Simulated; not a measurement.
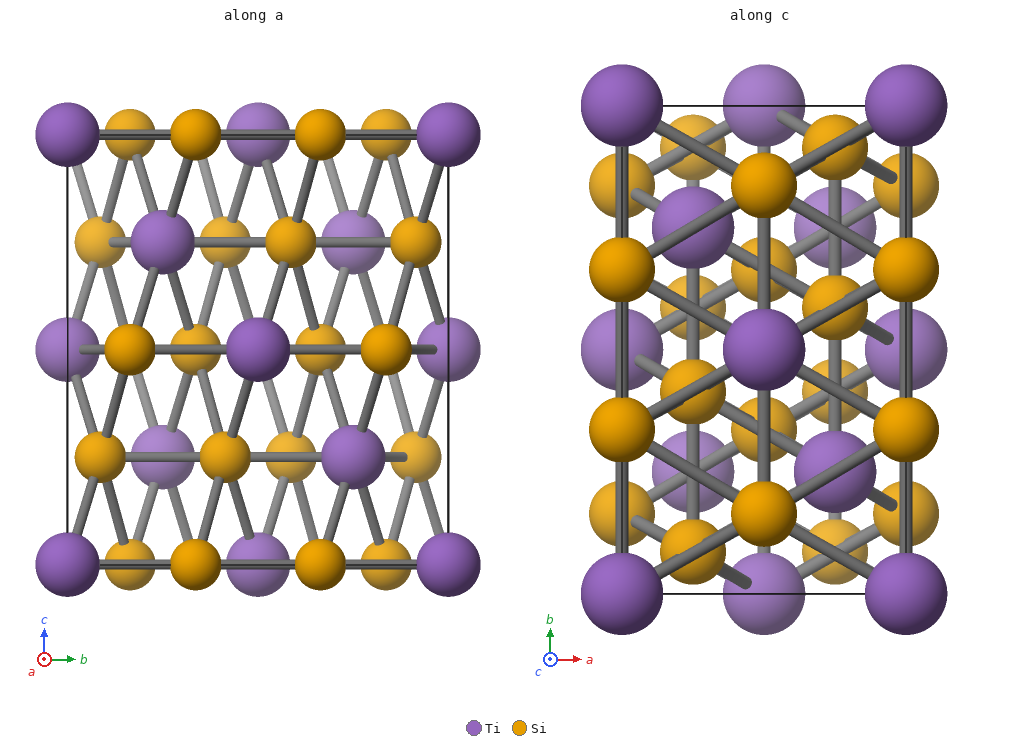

An orthographic ball-and-stick view of the structure, along the a axis and along the c axis. The conventional unit cell is drawn as a box.

TiSi2, space group Fddd (No. 70), a = 4.38 Å, b = 7.53 Å, c = 8.50 Å, α = 90.00°, β = 90.00°, γ = 90.00°.

Results below were computed with DFT PBEsol, scalar-relativistic, plane waves, PAW; the settings were 420 eV cutoff, k-points about 0.13 Å⁻¹ apart, Gaussian smearing of 0.15 eV, no spin polarisation.

Question: Predict the gap.

Answer: No gap: in this calculation bands cross the Fermi level.

Question: Give the pressure and its sign.

Answer: The computed pressure is 35.6 GPa (compressed: it would expand). The stress isn't hydrostatic: its largest component is 47.5 GPa in size.

Origin of the cell: a structure as deposited in the Crystallography Open Database. The cell was then strained or its atoms displaced on purpose. It was run through an electronic-structure code as a DFT input.

At this level of theory the run's own cell isn't at rest (compressed, at 36 GPa), so its distances can differ from those at equilibrium, the more so the softer the solid.

Timing: the PBEsol single point behind this (6 atoms in its input) took 13 s on 2 threads of Intel Xeon 6975P-C (Granite Rapids), with a peak memory of 0.86 GiB. Launch command: `dft run input.yaml --threads 2 --pin off --max-ram 5120MiB --backend cpu --events-out ev --progress --plain --runs-dir out`. The host was shared, so the time is rough. The program was a development build.
